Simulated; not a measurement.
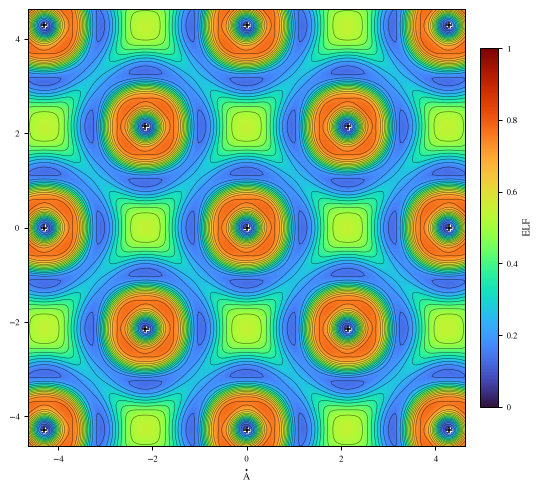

The electron localisation function on a plane through atoms (crosses mark nuclei in the plane).

The calculation used DFT, PBEsol, PAW with the program's default frozen-core files, scalar-relativistic.

Candidates:
A. Nb, a = 4.29 Å, b = 4.29 Å, c = 4.29 Å, α = 90.00°, β = 90.00°, γ = 90.00°. Space group Fm-3m; computed pressure about −12 GPa in this cell; computed without spin polarisation.
B. AlN, a = 3.11 Å, b = 3.11 Å, c = 4.93 Å, α = 90.00°, β = 90.00°, γ = 120.00°. Space group P6₃mc; changed on purpose from its base cell (zz strain of -1 %, PAW files); computed pressure about 3 GPa in this cell.
C. MgSe, a = 4.22 Å, b = 4.22 Å, c = 6.82 Å, α = 90.00°, β = 90.00°, γ = 120.00°. Space group P6₃mc; a structure from a database of computed crystals, not necessarily the ambient phase.

Question: Which candidate gave the map?

Answer: Candidate A: Nb on the (100) plane of the conventional cell, which holds Nb. Nb–Nb (3.03 Å): the ELF is about 0.25 at the midpoint (no shared electron pair shows on this line).

Run times: 3 timed runs behind this took 2.1 to 58 s of wall time each, on one thread of Arm Neoverse V1 or Arm Neoverse V2. Launch command of the longest: `dft run input.yaml --threads 1 --pin off --max-ram 6144MiB --backend cpu --events-out ev --progress --plain --runs-dir out`. The hosts were shared, so the times are rough. The program was a development build.
